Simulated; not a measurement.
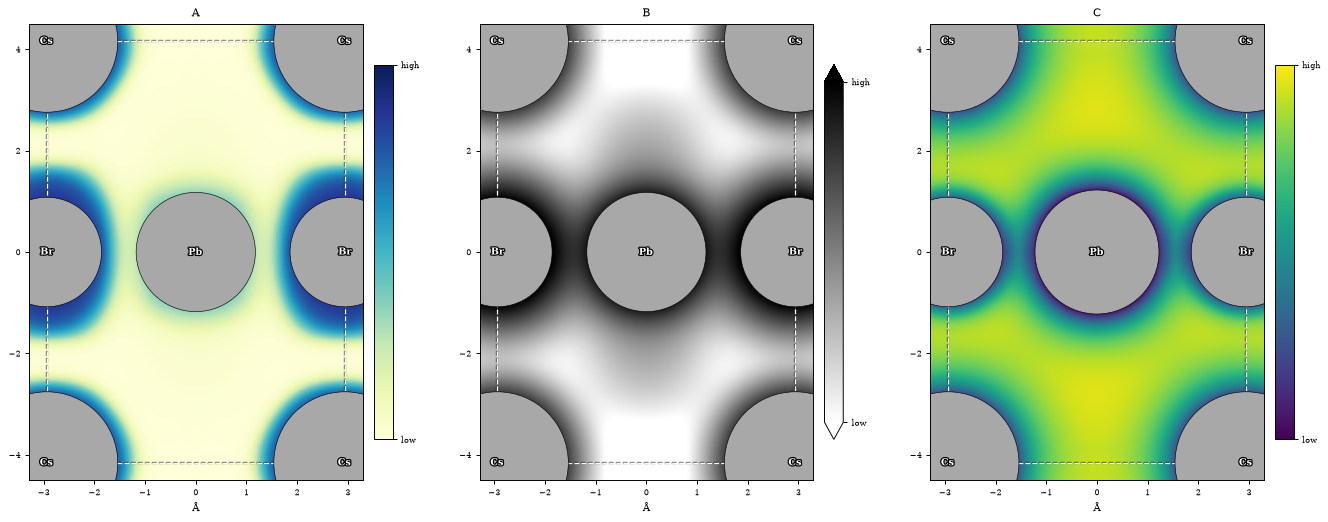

CsPbBr3: 3 fields on the (011̄) plane of the conventional cell, with unlabelled colour scales. Grey discs cover the atomic cores.

Space group Pm-3m; a cell that goes back to a database of computed crystals (as listed there, or changed since), not necessarily the ambient phase; started from the database structure prototype, which need not be the ambient phase.

Level of theory: DFT, PBEsol, plane waves, PAW.

```
CELL_PARAMETERS angstrom
5.87967 0.00000 0.00000
0.00000 5.87967 0.00000
0.00000 0.00000 5.87967
ATOMIC_POSITIONS crystal
Cs 0.00000 0.00000 0.00000
Pb 0.50000 0.50000 0.50000
Br 0.50000 0.50000 0.00000
Br 0.50000 0.00000 0.50000
Br 0.00000 0.50000 0.50000
```

Question: Which field does each panel show? The fields are: electron localisation function, electrostatic potential energy of an electron and valence pseudo-density.

Answer: Panel A: electron localisation function. Panel B: valence pseudo-density. Panel C: electrostatic potential energy of an electron (low next to the atoms, rising into the space between them). From the grid: Pb–Br (2.94 Å): the density is about 0.24 e/Å³ at the midpoint; the ELF is about 0.25 at the midpoint. Cs–Br (4.16 Å): ρ at the midpoint is about 0.03 e/Å³; the ELF is about 0 at the midpoint; a largely ionic contact.

The PBEsol relaxation behind this (5 atoms in its input) took 8 s of wall time on 2 threads of Arm Neoverse V1, with a peak memory of 0.47 GiB. Command: `dft run input.yaml --threads 2 --pin off --max-ram 2211MiB --backend cpu --events-out ev --progress --plain --runs-dir out`. The host was shared, so the time is rough. The program was a development build.
